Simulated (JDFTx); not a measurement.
## Run report: AlCo, geometry relaxation (part 2 of 2)

The same run, continued: AlCo (Pm-3m, 2 atoms in the cell); Kohn-Sham DFT of a periodic cell, AM05, PseudoDojo-SR-PBE-0.5-standard, spin-polarised (JDFTx 1.7.0 (patched build)); cutoff 1306.15 eV, 4×4×4 k-mesh, fermi-dirac of 0.05 eV, collinear spins. The structure derives from a Materials Project entry.

Geometry of the input (Å; fractional positions):
```
2.8194  0.0000  0.0000
0.0000  2.8194  0.0000
0.0000  0.0000  2.8194
Co 0.5000  0.5000  0.5000
Al 0.0000  0.0000  0.0000
```

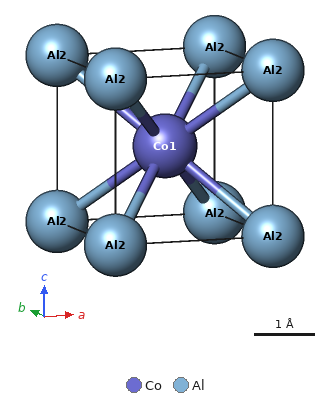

**Figure 1.** The geometry at step 2 of the log (ball-and-stick view of the cell of the calculation, seen slightly off an axis; atoms are numbered from 1 in the order of the input).

The program's output, continued:
```
-------- Electronic minimization -----------
Will mix electronic density at each iteration.
	FillingsUpdate:  mu: +0.558103973  nElectrons: 20.000000  magneticMoment: [ Abs: 0.28043  Tot: +0.23225 ]
	FillingsUpdate:  mu: +0.549638852  nElectrons: 20.000000  magneticMoment: [ Abs: 0.27757  Tot: +0.22959 ]
SCF: Cycle:  0   F: -144.500619192431515   dF: -3.778e-04   |Residual|: 5.570e-03   |deigs|: 3.276e-04
	FillingsUpdate:  mu: +0.551732324  nElectrons: 20.000000  magneticMoment: [ Abs: 0.28367  Tot: +0.23303 ]
SCF: Cycle:  1   F: -144.500539275394232   dF: +7.992e-05   |Residual|: 1.129e-02   |deigs|: 1.805e-03
	FillingsUpdate:  mu: +0.550651625  nElectrons: 20.000000  magneticMoment: [ Abs: 0.28834  Tot: +0.23907 ]
SCF: Cycle:  2   F: -144.500667292234851   dF: -1.280e-04   |Residual|: 5.881e-03   |deigs|: 9.373e-04
	FillingsUpdate:  mu: +0.550758264  nElectrons: 20.000000  magneticMoment: [ Abs: 0.26375  Tot: +0.21745 ]
SCF: Cycle:  3   F: -144.500662024848623   dF: +5.267e-06   |Residual|: 2.949e-03   |deigs|: 3.061e-04
	FillingsUpdate:  mu: +0.550697522  nElectrons: 20.000000  magneticMoment: [ Abs: 0.26272  Tot: +0.21623 ]
SCF: Cycle:  4   F: -144.500664540679907   dF: -2.516e-06   |Residual|: 2.044e-03   |deigs|: 9.198e-05
	FillingsUpdate:  mu: +0.550611627  nElectrons: 20.000000  magneticMoment: [ Abs: 0.25958  Tot: +0.21352 ]
SCF: Cycle:  5   F: -144.500666478709860   dF: -1.938e-06   |Residual|: 3.677e-04   |deigs|: 1.759e-04
	FillingsUpdate:  mu: +0.550615773  nElectrons: 20.000000  magneticMoment: [ Abs: 0.25848  Tot: +0.21265 ]
SCF: Cycle:  6   F: -144.500666520063930   dF: -4.135e-08   |Residual|: 1.705e-04   |deigs|: 2.948e-05
	FillingsUpdate:  mu: +0.550620314  nElectrons: 20.000000  magneticMoment: [ Abs: 0.25842  Tot: +0.21269 ]
SCF: Cycle:  7   F: -144.500666532252609   dF: -1.219e-08   |Residual|: 4.869e-05   |deigs|: 2.692e-05
	FillingsUpdate:  mu: +0.550622940  nElectrons: 20.000000  magneticMoment: [ Abs: 0.25833  Tot: +0.21270 ]
SCF: Cycle:  8   F: -144.500666534639663   dF: -2.387e-09   |Residual|: 2.585e-05   |deigs|: 2.443e-05
	FillingsUpdate:  mu: +0.550621329  nElectrons: 20.000000  magneticMoment: [ Abs: 0.25832  Tot: +0.21270 ]
SCF: Cycle:  9   F: -144.500666536307421   dF: -1.668e-09   |Residual|: 1.247e-05   |deigs|: 4.466e-05
	FillingsUpdate:  mu: +0.550621328  nElectrons: 20.000000  magneticMoment: [ Abs: 0.25832  Tot: +0.21270 ]
SCF: Cycle: 10   F: -144.500666536525870   dF: -2.184e-10   |Residual|: 1.506e-05   |deigs|: 3.762e-05
	FillingsUpdate:  mu: +0.550620393  nElectrons: 20.000000  magneticMoment: [ Abs: 0.25835  Tot: +0.21273 ]
SCF: Cycle: 11   F: -144.500666536306113   dF: +2.198e-10   |Residual|: 2.445e-05   |deigs|: 3.381e-05
	FillingsUpdate:  mu: +0.550621094  nElectrons: 20.000000  magneticMoment: [ Abs: 0.25834  Tot: +0.21273 ]
SCF: Cycle: 12   F: -144.500666536522544   dF: -2.164e-10   |Residual|: 1.799e-05   |deigs|: 2.969e-05
	FillingsUpdate:  mu: +0.550621161  nElectrons: 20.000000  magneticMoment: [ Abs: 0.25835  Tot: +0.21273 ]
SCF: Cycle: 13   F: -144.500666536542525   dF: -1.998e-11   |Residual|: 1.697e-05   |deigs|: 2.318e-05
SCF: Converged (|Delta E|<1.000000e-09 for 2 iters).

Setting wave functions to eigenvectors of Hamiltonian
# Lattice vectors:
R =
[      5.35089            0            0  ]
[            0      5.35089            0  ]
[            0            0      5.35089  ]
unit cell volume = 153.207

# Strain tensor in Cartesian coordinates:
[   0.00431595            0            0  ]
[            0   0.00431595            0  ]
[            0            0   0.00431595  ]

# Stress tensor in Cartesian coordinates [Eh/a0^3]:
[  2.00997e-06            0            0  ]
[            0  2.00997e-06            0  ]
[            0            0  2.00997e-06  ]

# Ionic positions in lattice coordinates:
ion Co   0.500000000000000   0.500000000000000   0.500000000000000 1
ion Al   0.000000000000000   0.000000000000000   0.000000000000000 1

# Forces in Cartesian coordinates:
force Co   0.000000000000000   0.000000000000000  -0.000000000000000 1
force Al  -0.000000000000000  -0.000000000000000   0.000000000000000 1

# Energy components:
   Eewald =      -86.6501905806648125
       EH =       51.6220974284144205
     Eloc =     -141.4809697297325499
      Enl =      -18.4085504413198855
      Exc =      -28.8211781204487529
 Exc_core =       10.5141301545878036
       KE =       68.7246984739098963
-------------------------------------
     Etot =     -144.4999628152538662
       TS =        0.0007037212886488
-------------------------------------
        F =     -144.5006665365425249

LatticeMinimize: Iter:   2  F: -144.500666536542525  |grad|_K:  1.001e-04  alpha:  1.000e+00  linmin:  1.000e+00

#--- Lowdin population analysis ---
# oxidation-state Co +0.422
# magnetic-moments Co +0.230
# oxidation-state Al -0.253
# magnetic-moments Al -0.012

-------- Electronic minimization -----------
Will mix electronic density at each iteration.
	FillingsUpdate:  mu: +0.550621161  nElectrons: 20.000000  magneticMoment: [ Abs: 0.25827  Tot: +0.21267 ]
	FillingsUpdate:  mu: +0.550833792  nElectrons: 20.000000  magneticMoment: [ Abs: 0.25834  Tot: +0.21273 ]
SCF: Cycle:  0   F: -144.500666487070106   dF: -1.874e-07   |Residual|: 1.860e-04   |deigs|: 2.704e-05
	FillingsUpdate:  mu: +0.550762146  nElectrons: 20.000000  magneticMoment: [ Abs: 0.25820  Tot: +0.21269 ]
SCF: Cycle:  1   F: -144.500666405109939   dF: +8.196e-08   |Residual|: 3.461e-04   |deigs|: 6.871e-05
	FillingsUpdate:  mu: +0.550802688  nElectrons: 20.000000  magneticMoment: [ Abs: 0.25808  Tot: +0.21252 ]
SCF: Cycle:  2   F: -144.500666547205441   dF: -1.421e-07   |Residual|: 1.253e-04   |deigs|: 4.231e-05
	FillingsUpdate:  mu: +0.550796656  nElectrons: 20.000000  magneticMoment: [ Abs: 0.25877  Tot: +0.21312 ]
SCF: Cycle:  3   F: -144.500666542445998   dF: +4.759e-09   |Residual|: 8.636e-05   |deigs|: 2.531e-05
	FillingsUpdate:  mu: +0.550796936  nElectrons: 20.000000  magneticMoment: [ Abs: 0.25877  Tot: +0.21312 ]
SCF: Cycle:  4   F: -144.500666543116125   dF: -6.701e-10   |Residual|: 8.215e-05   |deigs|: 2.352e-05
	FillingsUpdate:  mu: +0.550799774  nElectrons: 20.000000  magneticMoment: [ Abs: 0.25863  Tot: +0.21295 ]
SCF: Cycle:  5   F: -144.500666545874310   dF: -2.758e-09   |Residual|: 5.521e-05   |deigs|: 2.949e-05
	FillingsUpdate:  mu: +0.550801922  nElectrons: 20.000000  magneticMoment: [ Abs: 0.25878  Tot: +0.21307 ]
SCF: Cycle:  6   F: -144.500666546823197   dF: -9.489e-10   |Residual|: 2.386e-05   |deigs|: 3.512e-05
	FillingsUpdate:  mu: +0.550801841  nElectrons: 20.000000  magneticMoment: [ Abs: 0.25880  Tot: +0.21311 ]
SCF: Cycle:  7   F: -144.500666546860316   dF: -3.712e-11   |Residual|: 1.308e-05   |deigs|: 3.659e-05
SCF: Converged (|Delta E|<1.000000e-09 for 2 iters).

Setting wave functions to eigenvectors of Hamiltonian
# Lattice vectors:
R =
[       5.3504            0            0  ]
[            0       5.3504            0  ]
[            0            0       5.3504  ]
unit cell volume = 153.165

# Strain tensor in Cartesian coordinates:
[   0.00422289            0            0  ]
[            0   0.00422289            0  ]
[            0            0   0.00422289  ]

# Stress tensor in Cartesian coordinates [Eh/a0^3]:
[ -5.75293e-07            0            0  ]
[            0 -5.75293e-07            0  ]
[            0            0 -5.75293e-07  ]

# Ionic positions in lattice coordinates:
ion Co   0.500000000000000   0.500000000000000   0.500000000000000 1
ion Al   0.000000000000000   0.000000000000000   0.000000000000000 1

# Forces in Cartesian coordinates:
force Co  -0.000000000000000  -0.000000000000000   0.000000000000000 1
force Al   0.000000000000000   0.000000000000000   0.000000000000000 1

# Energy components:
   Eewald =      -86.6582203715636865
       EH =       51.6170619770864221
     Eloc =     -141.4680843610851184
      Enl =      -18.4083161658372596
      Exc =      -28.8213553805075122
 Exc_core =       10.5141301919377934
       KE =       68.7248216760484496
-------------------------------------
     Etot =     -144.4999624339208708
       TS =        0.0007041129394335
-------------------------------------
        F =     -144.5006665468603160

LatticeMinimize: Iter:   3  F: -144.500666546860316  |grad|_K:  2.865e-05  alpha:  1.000e+00  linmin:  1.000e+00

#--- Lowdin population analysis ---
# oxidation-state Co +0.422
# magnetic-moments Co +0.231
# oxidation-state Al -0.253
# magnetic-moments Al -0.012

-------- Electronic minimization -----------
Will mix electronic density at each iteration.
	FillingsUpdate:  mu: +0.550801841  nElectrons: 20.000000  magneticMoment: [ Abs: 0.25879  Tot: +0.21312 ]
	FillingsUpdate:  mu: +0.550760459  nElectrons: 20.000000  magneticMoment: [ Abs: 0.25878  Tot: +0.21311 ]
SCF: Cycle:  0   F: -144.500666548585599   dF: -7.835e-09   |Residual|: 2.466e-05   |deigs|: 3.196e-05
	FillingsUpdate:  mu: +0.550770183  nElectrons: 20.000000  magneticMoment: [ Abs: 0.25878  Tot: +0.21311 ]
SCF: Cycle:  1   F: -144.500666548667482   dF: -8.188e-11   |Residual|: 4.550e-05   |deigs|: 3.544e-05
	FillingsUpdate:  mu: +0.550764548  nElectrons: 20.000000  magneticMoment: [ Abs: 0.25879  Tot: +0.21313 ]
SCF: Cycle:  2   F: -144.500666551298053   dF: -2.631e-09   |Residual|: 1.255e-05   |deigs|: 1.868e-04
	FillingsUpdate:  mu: +0.550765239  nElectrons: 20.000000  magneticMoment: [ Abs: 0.25875  Tot: +0.21309 ]
SCF: Cycle:  3   F: -144.500666551227340   dF: +7.071e-11   |Residual|: 1.327e-05   |deigs|: 1.448e-04
	FillingsUpdate:  mu: +0.550765211  nElectrons: 20.000000  magneticMoment: [ Abs: 0.25874  Tot: +0.21308 ]
SCF: Cycle:  4   F: -144.500666551238140   dF: -1.080e-11   |Residual|: 1.244e-05   |deigs|: 6.059e-05
	FillingsUpdate:  mu: +0.550764389  nElectrons: 20.000000  magneticMoment: [ Abs: 0.25874  Tot: +0.21308 ]
SCF: Cycle:  5   F: -144.500666551324684   dF: -8.654e-11   |Residual|: 2.146e-06   |deigs|: 6.720e-05
SCF: Converged (|Delta E|<1.000000e-09 for 2 iters).

Setting wave functions to eigenvectors of Hamiltonian
# Lattice vectors:
R =
[       5.3505            0            0  ]
[            0       5.3505            0  ]
[            0            0       5.3505  ]
unit cell volume = 153.173

# Strain tensor in Cartesian coordinates:
[   0.00424217            0            0  ]
[            0   0.00424217            0  ]
[            0            0   0.00424217  ]

# Stress tensor in Cartesian coordinates [Eh/a0^3]:
[ -2.92987e-07            0            0  ]
[            0 -2.92987e-07            0  ]
[            0            0 -2.92987e-07  ]

# Ionic positions in lattice coordinates:
ion Co   0.500000000000000   0.500000000000000   0.500000000000000 1
ion Al   0.000000000000000   0.000000000000000   0.000000000000000 1

# Forces in Cartesian coordinates:
force Co  -0.000000000000000   0.000000000000000  -0.000000000000000 1
force Al   0.000000000000000   0.000000000000000   0.000000000000000 1

# Energy components:
   Eewald =      -86.6565568573179092
       EH =       51.6180639422200116
     Eloc =     -141.4707046445388698
      Enl =      -18.4083521036282605
      Exc =      -28.8213157839313432
 Exc_core =       10.5141301841246442
       KE =       68.7247727863920517
-------------------------------------
     Etot =     -144.4999624766796842
       TS =        0.0007040746450106
-------------------------------------
        F =     -144.5006665513246844

LatticeMinimize: Iter:   4  F: -144.500666551324684  |grad|_K:  1.459e-05  alpha:  1.000e+00  linmin: -1.000e+00
LatticeMinimize: Converged (|Delta F|<1.000000e-06 for 2 iters).

#--- Lowdin population analysis ---
# oxidation-state Co +0.422
# magnetic-moments Co +0.231
# oxidation-state Al -0.253
# magnetic-moments Al -0.012

Dumping 'run.eigStats' ...
	eMin: -2.930253 at state 0 ( [ +0.000000 +0.000000 +0.000000 ] spin 1 )
	HOMO: +0.549830 at state 19 ( [ +0.500000 +0.500000 +0.500000 ] spin -1 )
	mu  : +0.550764
	LUMO: +0.552002 at state 2 ( [ +0.000000 +0.000000 +0.500000 ] spin 1 )
	eMax: +1.351620 at state 0 ( [ +0.000000 +0.000000 +0.000000 ] spin 1 )
	HOMO-LUMO gap: +0.002172
	Optical gap  : +0.008676 at state 18 ( [ +0.250000 +0.500000 +0.500000 ] spin -1 )
Done!
```

Trajectory as extended XYZ (Å, eV, eV/Å), 5 frames, from step=0 to step=4:
```
2
Lattice="2.8194 0.0000 0.0000 0.0000 2.8194 0.0000 0.0000 0.0000 2.8194" Properties=species:S:1:pos:R:3:forces:R:3 step=0 energy=-3932.06117
Co    1.4097    1.4097    1.4097    0.0000   0.0000   0.0000
Al    0.0000    0.0000    0.0000    0.0000   0.0000   0.0000
2
Lattice="2.8207 0.0000 0.0000 0.0000 2.8207 0.0000 0.0000 0.0000 2.8207" Properties=species:S:1:pos:R:3:forces:R:3 step=1 energy=-3932.06164
Co    1.4103    1.4103    1.4103    0.0000   0.0000   0.0000
Al    0.0000    0.0000    0.0000    0.0000   0.0000   0.0000
2
Lattice="2.8316 0.0000 0.0000 0.0000 2.8316 0.0000 0.0000 0.0000 2.8316" Properties=species:S:1:pos:R:3:forces:R:3 step=2 energy=-3932.06345
Co    1.4158    1.4158    1.4158    0.0000   0.0000   0.0000
Al    0.0000    0.0000    0.0000    0.0000   0.0000   0.0000
2
Lattice="2.8313 0.0000 0.0000 0.0000 2.8313 0.0000 0.0000 0.0000 2.8313" Properties=species:S:1:pos:R:3:forces:R:3 step=3 energy=-3932.06345
Co    1.4157    1.4157    1.4157    0.0000   0.0000   0.0000
Al    0.0000    0.0000    0.0000    0.0000   0.0000   0.0000
2
Lattice="2.8314 0.0000 0.0000 0.0000 2.8314 0.0000 0.0000 0.0000 2.8314" Properties=species:S:1:pos:R:3:forces:R:3 step=4 energy=-3932.06345
Co    1.4157    1.4157    1.4157    0.0000   0.0000   0.0000
Al    0.0000    0.0000    0.0000    0.0000   0.0000   0.0000
```

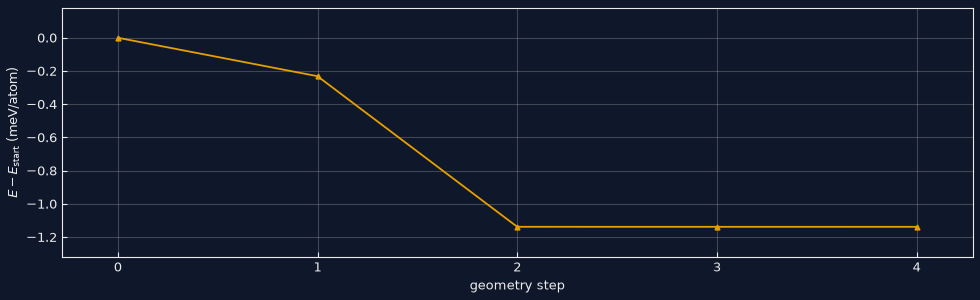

**Figure 2.** Progress of the relaxation, step by step (steps are counted from 0). After 4 geometry steps the energy has fallen by 1.1 meV per atom. All forces vanish by symmetry, so only the cell relaxes. No atom moves by more than 0.005 Å relative to the cell. Cell: a = b = c 2.819 → 2.831 Å (+0.4 %). Volume +1.3 %. Among the contacts that change: Co1–Al2 2.442 → 2.452 Å. The space group stays Pm-3m (No. 221). (Atoms are counted from 1 in the order of the input.)

Key numbers:

```tsv
quantity	value
outcome	converged
space group (tolerance 0.01 Å)	Pm-3m (221)
electrons treated	20
free energy	−3932.0635 eV
Fermi energy	14.987 eV
gap on the k-point mesh	none (metallic)
net moment of the cell	0.21 μB
integrated absolute moment	0.26 μB
pressure	0.01 GPa
final volume	22.70 Å³
largest force (length of the vector) at the end	under 0.001 eV/Å
final cell	a = 2.831 Å, b = 2.831 Å, c = 2.831 Å, α = 90.00°, β = 90.00°, γ = 90.00°
```

Points of doubt noted for this run: coarse mesh. The k-point mesh may be coarse for a cell of this size, so the results may not be converged.

Hardware used: one thread of Intel Xeon Platinum 8375C (Ice Lake). The host was shared with other jobs.
